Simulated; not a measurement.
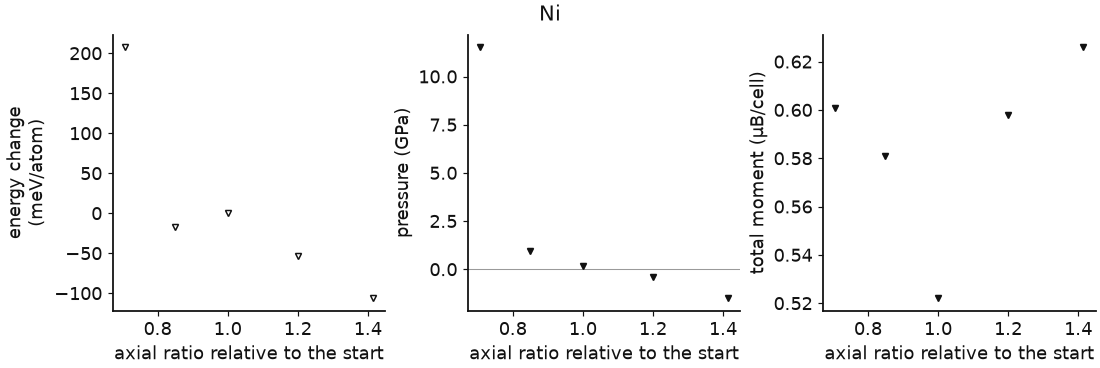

The figure shows the energy change, pressure and total moment against relative axial ratio for Ni, space group Im-3m (No. 229).

Starting cell:
```yaml
crystal:
  lattice:
    - [-1.37754, 1.37754, 1.37754]
    - [1.37754, -1.37754, 1.37754]
    - [1.37754, 1.37754, -1.37754]
  atoms:
    - { symbol: Ni, position: [0.00000, 0.00000, 0.00000] }
```

Method: deformation of a crystal at fixed volume, lengths along the axis scaled against those across it, fractional coordinates fixed, by plane-wave density functional theory with PAW datasets, free energies less that of the undisturbed cell, pressure positive in compression; scalar-relativistic. Level: PBEsol, collinear spin.

- wave cutoff: 420 eV
- k mesh: 34×34×34
- occupations: Gaussian
- smearing width: 0.15 eV
- k shift: (0, 0, 0) (mesh steps)
- start: relaxed
- path: tetragonal
- axis direction: (0, 0, 1) (Cartesian unit vector)

The point at relative axial ratio 0.780 is left out of the plot. What does the calculation give there?

| axial ratio relative to the start | energy change (meV/atom) | pressure (GPa) | total moment (μB/cell) |
| --- | --- | --- | --- |
| 0.780 | 28 | 3.8 | 0.593 |

Keep in mind: state may not be the lowest.

Time and hardware: 6 of the runs behind this (PBEsol single point) needed 39 s to 1.7 min of wall time each (median 87 s), on one thread of virtual AMD Turin (Zen 5). Launch command: `dft run input.yaml --threads 1 --pin off --max-ram 2560MiB --backend cpu --events-out ev --progress --plain --runs-dir out`. The hosts were shared, so the times are rough. The program was a development build.
